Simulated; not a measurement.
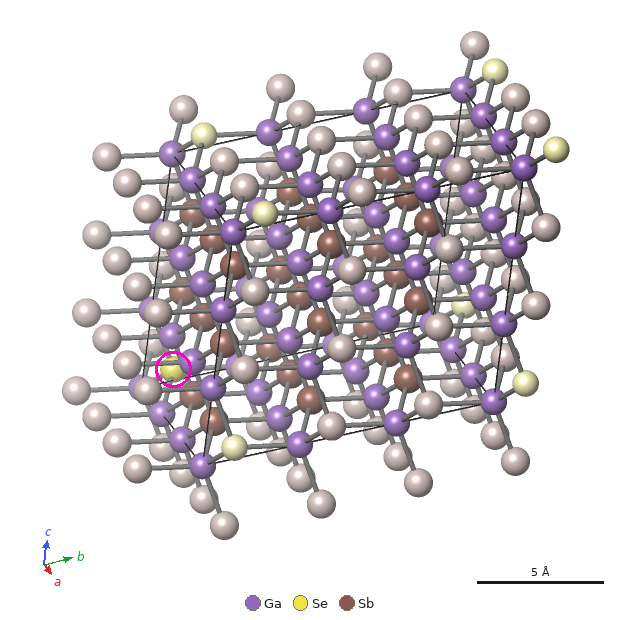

The figure gives a ball-and-stick picture of the atoms, viewed slightly off an axis. The parallelepiped is the simulation cell. Periodic images bonded to atoms of the box are shown as well, in fainter colours.

The box has a = 12.978 Å, b = 12.978 Å, c = 12.978 Å, α = 60.00°, β = 60.00°, γ = 60.00°.

The composition is Ga27Sb26Se.

**What kind of lattice is this?**

Face-centred cubic.

**Name the atom inside the ring and give its neighbours.**

It is the only selenium atom in the cell, bonded to four Ga in a tetrahedral arrangement at about 2.6 Å.

**What are the neighbours of Sb?**

Each Sb has four Ga in a tetrahedral arrangement at about 2.6 Å.

**How do the bonded atoms link up through the crystal?**

The bonds build a three-dimensional framework.

Provenance: a structure as deposited in the Crystallography Open Database, repeated into a supercell with a point defect put in. Earlier steps of the study, as a rule a relaxation of our own, may have changed the cell and positions, so they can lie some per cent off the listed ones. It was the input of a calculation with the program.

Cost: the run behind this (54 atoms in its input) took 2.1 min on 4 threads of Arm Neoverse V1, with a peak memory of 5.2 GiB. Launch command: `dft run input.yaml --threads 4 --pin off --max-ram 8192MiB --backend cpu --events-out ev --progress --plain --runs-dir out`. The host was shared with other jobs. The program was a development build.
